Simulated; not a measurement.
**MgZnO$_{2}$: 5 runs along one coordinate**

System: MgZnO$_{2}$ (R-3m, 4 atoms in the cell).
Method: Kohn-Sham DFT of a periodic cell, PBE, built-in PAW, no spin polarisation.

The 5 runs differ only in the geometry, by an even scaling of the cell at fixed fractional positions. The structure derives from a Materials Project entry.

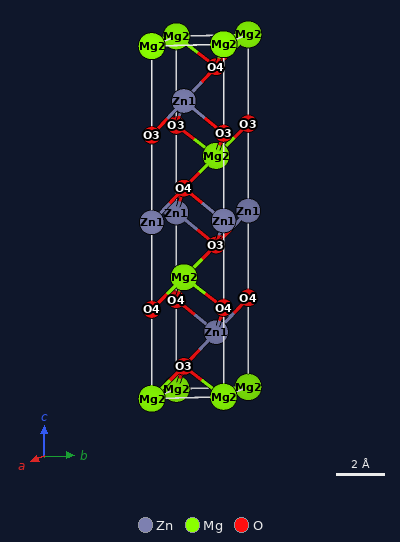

Figure 1. The structure of run 3 (ball-and-stick view of the cell 3 times as large as that of the calculation, set on its symmetry axes, seen slightly off an axis; atoms are numbered from 1 in the order of the input).

**Input of run 3**
```yaml
crystal:
  lattice:
    - [1.531892525, 0.8844385616, 4.9792291184]
    - [-1.531892525, 0.8844385616, 4.9792291184]
    - [0.0, -1.7688771233, 4.9792291184]
  atoms:
    - { symbol: Zn, position: [0.5, 0.5, 0.5] }
    - { symbol: Mg, position: [0.0, 0.0, 0.0] }
    - { symbol: O, position: [0.747087, 0.747087, 0.747087] }
    - { symbol: O, position: [0.252913, 0.252913, 0.252913] }
hamiltonian:
  xc: pbe
  pseudopotentials: { kind: paw }
kpoints:
  mp_grid: { grid: [10, 10, 10] }
scf:
  occupations: { method: fermi_dirac, width: 0.05 }
output:
  forces: true
  stress: true
  eigenvalues: true
```

Command:
```bash
dft run input.yaml --threads 2 --pin off --max-ram 5120MiB --backend cpu --events-out ev --progress --plain --runs-dir out
```

Run 2 differs from it as follows:
```diff
-    - [1.531892525, 0.8844385616, 4.9792291184]
-    - [-1.531892525, 0.8844385616, 4.9792291184]
-    - [0.0, -1.7688771233, 4.9792291184]
+    - [1.5218139929, 0.8786197184, 4.9464700837]
+    - [-1.5218139929, 0.8786197184, 4.9464700837]
+    - [0.0, -1.7572394369, 4.9464700837]
```

**Results, with one run withheld**

```csv
run,volume per atom (Å³),"free energy per atom, from the lowest run given (meV)",pressure (GPa),gap on the mesh (eV)
1,9.524,4.16,6.29,2.66
2,9.921,?,?,?
3,10.119,0.00,−3.53,2.27
4,10.318,6.02,−6.16,2.15
5,10.516,15.16,−8.53,2.04
```

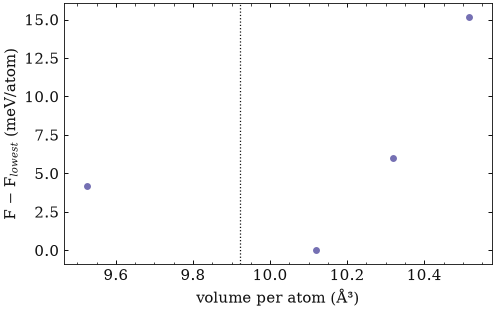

Figure 2. Free energy per atom of the runs given; the dotted line marks run 2.

Estimate the energy of run 2 from the others.

A quadratic polynomial in V^(−2/3) (the Birch–Murnaghan form), fitted to the 4 runs given, misses them by at most 0.01 meV per atom. With x = V^(−2/3) − 0.21391 Å⁻², it reads F = −0.24766 − 1481.6 x + 2.3009e+05 x² (meV per atom). At run 2 it gives −2.56 meV per atom, and the run itself gives −2.59. The slope of the fit gives a pressure −dF/dV of −0.58 GPa there, and the run prints −0.60 GPa. The fit has its minimum at 9.884 Å³ per atom, where V d²F/dV² gives 156 GPa. Cell shape and fractional positions are held, so this is the stiffness under even scaling; the relaxed bulk modulus wasn't computed. The gap on the mesh goes, without turning, from 2.66 eV in run 1 to 2.04 eV in run 5; run 2 has 2.40 eV. These are gaps of this functional on this mesh, which can miss the band edges; they aren't the measured gap.

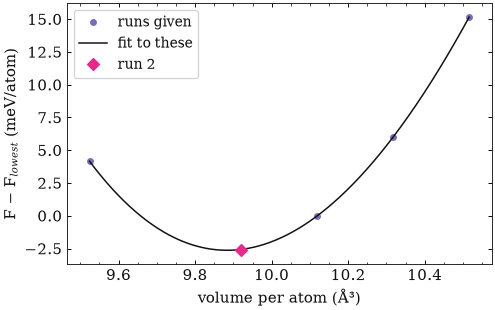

Figure 3. The fit and the withheld run.

**Output, shortened to warnings, some set-up lines, iterations and results (run 2)**
```
Basis set: ecut = 420 eV, 779 PW (Γ), FFT grids on a1−a3, a2−a3, a3, exchange–correlation on 48×48×72 points (8 copies of the dense FFT grid, shifted against one another)
Symmetry: 12 space group operations
k-points: 116 of 1000
Initial density: superposition of atomic densities (neutral atoms: chi_scale 0, normalization atom), corrected by the library's trained network
[...]
SCF iter   1: F=—  HF=-6380.692293 eV  |F-HF|=—  |Δ(HF+E_count)|=         —  Δρ=7.36e-4  dr2=8.39e-5  ethr=1.77e-3  ⟨swp⟩=5.7  Hψ=11418  notcnv=0
SCF iter   2: F=—  HF=-6380.692776 eV  |F-HF|=—  |Δ(HF+E_count)|=   4.83e-4  Δρ=3.86e-4  dr2=2.14e-5  ethr=2.47e-7  ⟨swp⟩=2.4  Hψ=5656  notcnv=0
SCF iter   3: F=—  HF=-6380.692860 eV  |F-HF|=—  |Δ(HF+E_count)|=   8.39e-5  Δρ=1.36e-4  dr2=3.73e-6  ethr=6.29e-8  ⟨swp⟩=2.0  Hψ=3916  notcnv=0
SCF iter   4: F=—  HF=-6380.692864 eV  |F-HF|=—  |Δ(HF+E_count)|=   3.91e-6  Δρ=4.89e-5  dr2=4.68e-7  ethr=1.10e-8  ⟨swp⟩=2.0  Hψ=3712  notcnv=0
SCF iter   5: F=-6380.692864 eV  HF=-6380.692864 eV  |F-HF|=3.18e-8  |Δ(HF+E_count)|=   1.92e-8  Δρ=1.43e-5  dr2=3.20e-8  ethr=1.38e-9  ⟨swp⟩=2.0  Hψ=3712  notcnv=0
SCF iter   6: F=-6380.692864 eV  HF=-6380.692864 eV  |F-HF|=9.90e-10  |Δ(HF+E_count)|=   4.42e-8  Δρ=2.18e-6  dr2=6.82e-10  ethr=9.42e-11  ⟨swp⟩=2.0  Hψ=8600  notcnv=0
SCF 1 converged in 6 iterations: F = -6380.692864 eV  dr2 = 6.82e-10
SCF converged after 6 iterations
Free energy (F): -6380.692864 eV
Harris-Foulkes:  -6380.692864 eV  (|F-HF|=9.90e-10)
Internal energy: -6380.692864 eV  (E = F + TS)
E sigma→0 (E₀):  -6380.692864 eV
Fermi energy:    9.846147 eV
--- Per-component energies (eV) ---
  E_band       = -228.999397
  E_kinetic    = 560.441282
  E_local      = -3369.984584  (includes V_loc(G=0)·N_el)
  E_nonlocal   = 812.348242
  E_hartree    = 1277.039909
  E_xc         = -314.633855
  E_vxc        = -279.107371  (∫ρ·V_xc dr)
  E_paw        = -2442.698274  (= ΣΔE_a)
  E_vpaw       = -506.781444  (= ΣTr[D̂ρ^β])
  E_aug_tail   = 0.004482  (compensation charges beyond the density's cutoff)
  E_ewald      = -2903.210066
  E_smearing   = -0.000000  (= −TS)
  E_closure    = -0.000000  (closes the sum)
  Σ components = -6380.692864   (vs F -6380.692864, Δ=0.00e0)
--- Forces (eV/Å), atoms counted from 1 ---
  atom   1  Zn    -0.00000000     0.00000000    -0.00000000
  atom   2  Mg     0.00000000     0.00000000    -0.00000000
  atom   3  O      0.00000000    -0.00000000     0.08094898
  atom   4  O     -0.00000000     0.00000000    -0.08094898
  max |Σ_I F_I| component: 3.47e-18 eV/Å
--- Stress (GPa, compression-positive) ---
       -0.505554       0.000000      -0.000000
        0.000000      -0.505554       0.000000
        0.000000       0.000000      -0.782574
  P = ⅓ Tr σ = -0.5979 GPa (-5.979 kbar)
```

Time and hardware: 5 timed runs behind this (PBE single point; inputs of 4 atoms) took 2.1 to 2.2 s of wall time each (median 2.2 s), on 2 threads of Arm Neoverse V2. The hosts were shared with other jobs. The program was a development build.
